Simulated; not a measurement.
## Energy of Ru along a shift of atoms along one path

System: Ru (P-3m1, 2 atoms in the cell).
Method: DFT PBE, scalar-relativistic, plane waves, PAW, no spin polarisation.

The 5 runs differ only in the geometry, by a shift of atoms along one path in a fixed cell. The shift s is measured from run 3: Ru1 moves along the Cartesian direction (0.00, 0.00, −1.00), and Ru2 with it in fixed proportion. The structure derives from an entry of the Crystallography Open Database.

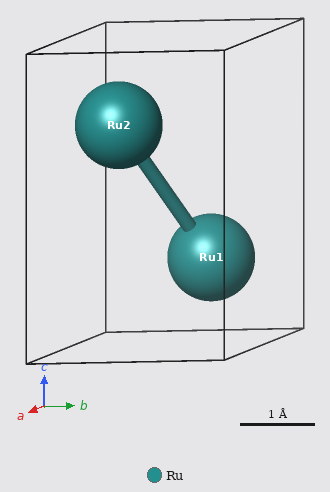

Figure 1. The structure of run 3 (ball-and-stick view of the cell of the calculation, seen slightly off an axis; atoms are numbered from 1 in the order of the input). An atom can appear more than once, as a periodic image.

**Input of run 3**
```yaml
crystal:
  lattice:
    - [2.7200250909, 0.0, 0.0]
    - [-1.3600125454, 2.3556108276, 0.0]
    - [0.0, 0.0, 4.2967694965]
  atoms:
    - { symbol: Ru, position: [0.3333333333, 0.6666666667, 0.267454974] }
    - { symbol: Ru, position: [0.6666666667, 0.3333333333, 0.732545026] }
basis:
  ecutwfc: 420
kpoints:
  mp_grid: { grid: [24, 24, 14] }
hamiltonian:
  xc: pbe
scf:
  occupations: { method: gaussian, width: 0.15 }
output:
  forces: true
  stress: true
  eigenvalues: true
```

Command:
```bash
dft run input.yaml --threads 2 --pin off --max-ram 5120MiB --backend cpu --events-out ev --progress --plain --runs-dir out
```

Lattice vectors (Å) and fractional positions of run 3:
```
   2.720025    0.000000    0.000000
  -1.360013    2.355611    0.000000
   0.000000    0.000000    4.296769
Ru  0.333333  0.666667  0.267455
Ru  0.666667  0.333333  0.732545
```

Run 2 differs from it as follows:
```diff
-    - { symbol: Ru, position: [0.3333333333, 0.6666666667, 0.267454974] }
-    - { symbol: Ru, position: [0.6666666667, 0.3333333333, 0.732545026] }
+    - { symbol: Ru, position: [0.3333333333, 0.6666666667, 0.2790916234] }
+    - { symbol: Ru, position: [0.6666666667, 0.3333333333, 0.7209083766] }
```

**Results, with one run withheld**

```tsv
run	shift s of Ru1 (Å)	free energy per atom, from the lowest run given (meV)	pressure (GPa)	force along the path (eV/Å)
1	−0.0750	289.19	16.20	8.844
2	−0.0500	?	?	?
3	0.0000	60.18	4.01	3.704
4	0.0500	0.00	0.50	1.175
5	0.1750	115.55	7.11	−5.191
```

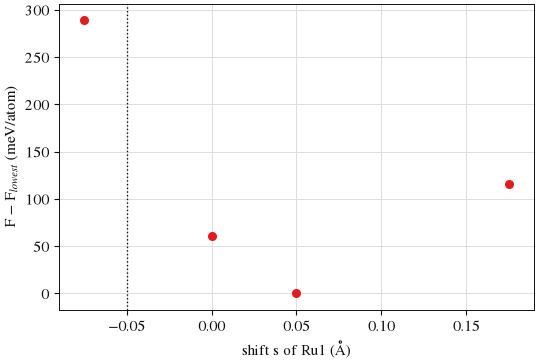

Figure 2. Free energy per atom of the runs given; the dotted line marks run 2.

Fit the runs given and predict run 2.

A quadratic polynomial in the coordinate, fitted to the 4 runs given, misses them by at most 3.85 meV per atom. With x = s − 0.0375, it reads F = 7.4224 − 1016.9 x + 13139 x² (meV per atom). At run 2 it gives 197.00 meV per atom, and the run itself gives 190.94. The slope of the fit gives a force −dF/ds of 6.632 eV/Å along the path (summed over the atoms that move), and the printed forces give 6.910 eV/Å. The fit has its minimum at s = 0.0762 Å. The fit misses that run by 6.06 meV per atom.

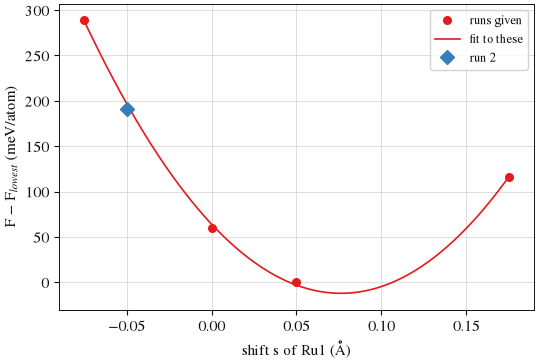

Figure 3. The fit and the withheld run.

**Output, shortened to warnings, some set-up lines, iterations and results (run 2)**
```
Basis set: ecut = 420 eV, 537 PW (Γ), exchange–correlation on 40×40×60 points (8 copies of the dense FFT grid, shifted against one another)
Symmetry: 12 space group operations
k-points: 776 of 8064
Initial density: superposition of atomic densities (neutral atoms: chi_scale 0, normalization atom), corrected by the library's trained network
[...]
SCF iter   1: F=—  HF=-11756.985446 eV  |F-HF|=—  |Δ(HF+E_count)|=         —  Δρ=7.28e-3  dr2=3.06e-3  ethr=1.77e-3  ⟨swp⟩=5.0  Hψ=61019  notcnv=0
SCF iter   2: F=—  HF=-11756.987511 eV  |F-HF|=—  |Δ(HF+E_count)|=   2.07e-3  Δρ=4.24e-3  dr2=1.08e-3  ethr=9.58e-6  ⟨swp⟩=2.0  Hψ=32291  notcnv=0
SCF iter   3: F=—  HF=-11756.988558 eV  |F-HF|=—  |Δ(HF+E_count)|=   1.05e-3  Δρ=6.26e-4  dr2=2.83e-4  ethr=3.37e-6  ⟨swp⟩=2.0  Hψ=21693  notcnv=0
SCF iter   4: F=—  HF=-11756.988483 eV  |F-HF|=—  |Δ(HF+E_count)|=   7.50e-5  Δρ=2.37e-4  dr2=3.81e-6  ethr=8.85e-7  ⟨swp⟩=2.0  Hψ=21673  notcnv=0
SCF iter   5: F=—  HF=-11756.988465 eV  |F-HF|=—  |Δ(HF+E_count)|=   1.79e-5  Δρ=5.58e-5  dr2=7.70e-7  ethr=1.19e-8  ⟨swp⟩=2.0  Hψ=24791  notcnv=0
SCF iter   6: F=-11756.988465 eV  HF=-11756.988465 eV  |F-HF|=1.14e-8  |Δ(HF+E_count)|=   3.77e-8  Δρ=9.50e-6  dr2=2.04e-8  ethr=3.13e-10  ⟨swp⟩=3.3  Hψ=65767  notcnv=0
SCF 1 converged in 6 iterations: F = -11756.988465 eV  dr2 = 2.04e-8
SCF converged after 6 iterations
Free energy (F): -11756.988465 eV
Harris-Foulkes:  -11756.988465 eV  (|F-HF|=1.14e-8)
Internal energy: -11756.966118 eV  (E = F + TS)
E sigma→0 (E₀):  -11756.977291 eV
Entropy (-TS):   -0.022347 eV (-11.174 meV/atom)
Fermi energy:    23.221415 eV
--- Per-component energies (eV) ---
  E_band       = -118.695049
  E_kinetic    = 1030.633015
  E_local      = -2638.970570  (includes V_loc(G=0)·N_el)
  E_nonlocal   = 686.798000
  E_hartree    = 862.957232
  E_xc         = -381.688166
  E_vxc        = -479.252735  (∫ρ·V_xc dr)
  E_paw        = -6921.806874  (= ΣΔE_a)
  E_vpaw       = -443.815883  (= ΣTr[D̂ρ^β])
  E_aug_tail   = -0.000325  (compensation charges beyond the density's cutoff)
  E_ewald      = -4394.888430
  E_smearing   = -0.022347  (= −TS)
  E_closure    = 0.000000  (closes the sum)
  Σ components = -11756.988465   (vs F -11756.988465, Δ=0.00e0)
--- Forces (eV/Å), atoms counted from 1 ---
  atom   1  Ru     0.00000000    -0.00000000    -3.45496655
  atom   2  Ru    -0.00000000     0.00000000     3.45496655
  max |Σ_I F_I| component: 1.16e-18 eV/Å
--- Stress (GPa, compression-positive) ---
        6.205308      -0.000000       0.000000
       -0.000000       6.205308      -0.000000
        0.000000      -0.000000      21.077974
  P = ⅓ Tr σ = 11.1629 GPa (111.629 kbar)
```

Run times: 5 timed runs behind this (PBE single point; inputs of 2 atoms) needed 7.6 to 10 s of wall time each (median 8.1 s), on 2 threads of virtual AMD Turin (Zen 5). The hosts were shared, so the times are rough. The program was a development build.
